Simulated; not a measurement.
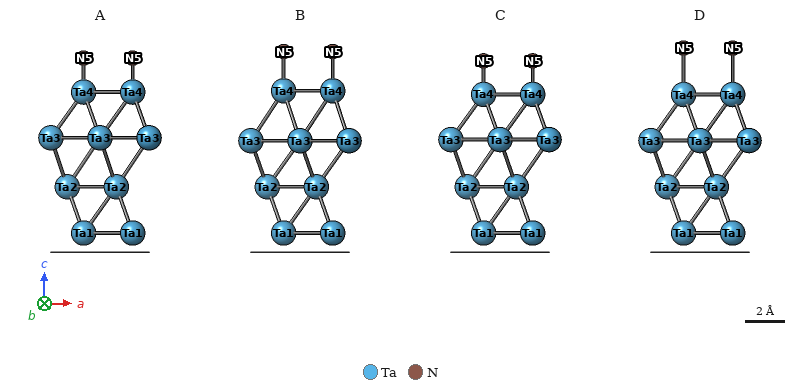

4 geometries from one constrained relaxation of a slab of composition Ta4N (cut from the Fm-3m phase), in shuffled order. A ball-and-stick model of the 2 × 2 repeat of the cell, outlined in the plane, without the vacuum, seen along the b axis.

Case: N put at a top Ta site. The slab is the (1 1 1) face of Ta with N on it. 2 atoms are held fixed.

All numbers below come from DFT PBEsol, scalar-relativistic, plane waves, PAW. Set-up: plane-wave cutoff 420 eV; k-point mesh 12 × 12 × 1; occupations gaussian; smearing width 0.1 eV; no spin polarisation; dipole correction; atoms relaxed in a fixed cell; force threshold 0.03 eV/Å; at most 70 steps.

> Order the frames from highest to lowest energy.

D, B, A, C. They are steps 0, 1, 3, 5, at +2.271 eV per cell of the calculation, +0.783 eV per cell of the calculation, +26.5 meV per cell of the calculation relative to the last. N5 moves most: 0.66 Å along the normal (−c). Largest moves by element: N 0.66 Å, Ta 0.05 Å. The cell stays as it was. Among the contacts that change: Ta4–N5 2.420 → 1.747 Å, Ta2–Ta3 2.951 → 2.992 Å, Ta3–Ta4 2.942 → 2.908 Å. The energy falls by 2.271 eV per cell of the calculation in 5 geometry steps. The largest force component left free by the constraints goes from 4.4 to 0.012 eV/Å. The run took 51 s on 2 threads of Arm Neoverse V1 (shared host), peak memory 0.46 GiB.

Limits of the set-up: the cell has an odd number of electrons but was run without spin polarisation; the periodic images lie only 3.0 Å apart, so the values are limited by the cell's size.
